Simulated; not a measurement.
The input:

```
crystal:
  lattice:
    - [5.1035873622, 0.0, 0.0101813935]
    - [0.0, 3.5972071691, 0.0]
    - [-1.1803783867, 0.0, 8.9067318594]
  atoms:
    - { symbol: Hf, position: [0.2850505194, 0.75, 0.654731948] }
    - { symbol: Hf, position: [0.7149494806, 0.25, 0.345268052] }
    - { symbol: S, position: [0.8767473744, 0.75, 0.1699147618] }
    - { symbol: S, position: [0.1232526256, 0.25, 0.8300852382] }
    - { symbol: S, position: [0.2376784845, 0.25, 0.4466781039] }
    - { symbol: S, position: [0.7623215155, 0.75, 0.5533218961] }
    - { symbol: S, position: [0.5301971982, 0.25, 0.827640709] }
    - { symbol: S, position: [0.4698028018, 0.75, 0.172359291] }
kpoints:
  mp_grid: { grid: [6, 8, 4] }
  band_path:
    path:
      - [0.0, 0.0, 0.0]
      - [0.0, 0.5, 0.0]
      - [0.0, 0.5, 0.5]
      - [0.0, 0.0, 0.5]
      - [-0.5, 0.0, 0.5]
      - [-0.5, 0.5, 0.5]
      - [-0.5, 0.5, 0.0]
      - [-0.5, 0.0, 0.0]
      - [0.205729, 0.0, -0.049479]
      - [0.0, 0.0, 0.25]
    npoints: 1
hamiltonian:
  xc: r2scan
scf:
  occupations: { method: fixed }
  n_extra_bands: 6
output:
  forces: true
  stress: true
  eigenvalues: true
  write_density: true
  write_potential: true
  elf: true
  volumetric_format: npy
```

Launched with:
```bash
dft run input.yaml --threads 4 --pin off --max-ram 5529MiB --backend cpu --events-out ev --progress --plain --runs-dir out
```

Predict the main features of the density of states.

There is a gap; over the k points computed it is 1.46 eV (indirect; the smallest direct gap is 1.52 eV). The upper group of valence states starts about 6.0 eV under the valence-band top, with a gap beneath it; it holds about 32 electrons a cell.

Spin-orbit coupling is left out, which matters for Hf.

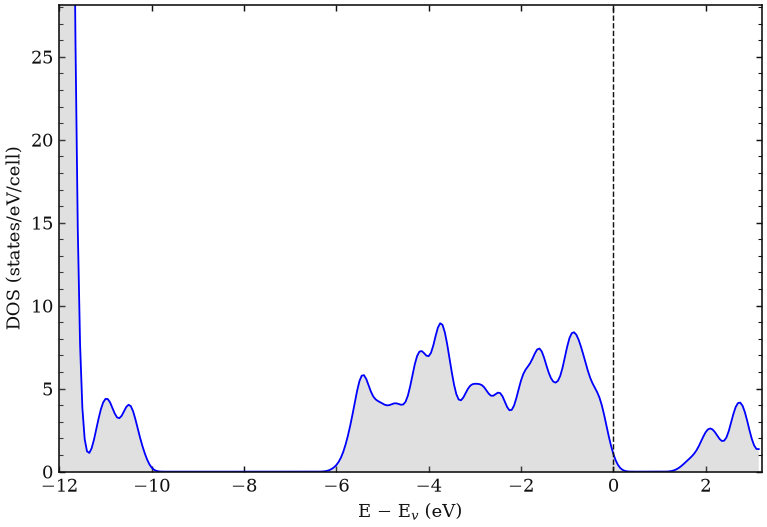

Density of states. Energies are counted from the top of the valence band. The curve is built from the levels of the k mesh with Gaussians 0.3 eV wide, which also blur the band edges.

Time and hardware: the r2SCAN single point behind this (8 atoms in its input) took 26 s on 4 threads of Arm Neoverse V1, with a peak memory of 1.1 GiB. The host was shared, so the time is rough. The program was a development build.
